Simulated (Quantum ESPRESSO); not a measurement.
System: InAs (space group F-43m).

Calculation (Quantum ESPRESSO 7.5): plane-wave DFT, no spin polarisation; energies at scaled volumes of the given cell, shape and fractions fixed, counted from the fit's minimum, third-order Birch-Murnaghan fit. All runs: no spin polarisation.

- k mesh: 8×8×8
- occupations: Fermi–Dirac
- smearing width: 0.05 eV
- potentials: PseudoDojo 0.4.1 SR PBE standard
- wave cutoff: 1143 eV
- density cutoff: 4572 eV

What does the calculation give for the pressure against volume, with one curve for each functional? The cases: PBE + D2; PBE + rVV10.

The fitted equilibrium volumes, smallest first, are PBE + D2 27.728, PBE + rVV10 28.667 Å³/atom. The fitted bulk moduli, smallest first, are PBE + D2 54.2, PBE + rVV10 54.6 GPa. For PBE + D2, the pressure falls from 4.50 GPa at volume 25.84 Å³/atom to −2.39 GPa at 29.14 Å³/atom, and changes sign near 27.73 Å³/atom. For PBE + rVV10, the pressure falls from 7.18 GPa at volume 25.84 Å³/atom to −0.86 GPa at 29.14 Å³/atom, and changes sign near 28.67 Å³/atom.

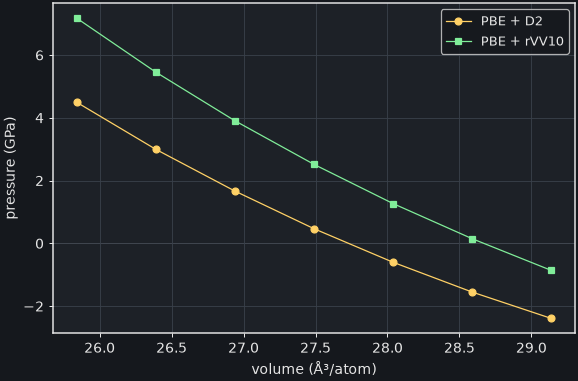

Limits of the calculation: rvv10 parameter b fitted to another functional (PBE + rVV10).

Timing: 16 timed runs behind this (inputs of 2 atoms) needed 19 s to 2.3 min of wall time each (median 20 s), on one thread of AMD EPYC 9B45 (Zen 5). Of these: PBE+D2 single point (7 runs), 19 to 21 s each; PBE+D2 equation of state, 2.3 min. Launch command: `OMP_NUM_THREADS=1 pw.x -in pw.in > pw.out`. This isn't a like-for-like benchmark. The hosts were shared with other jobs.
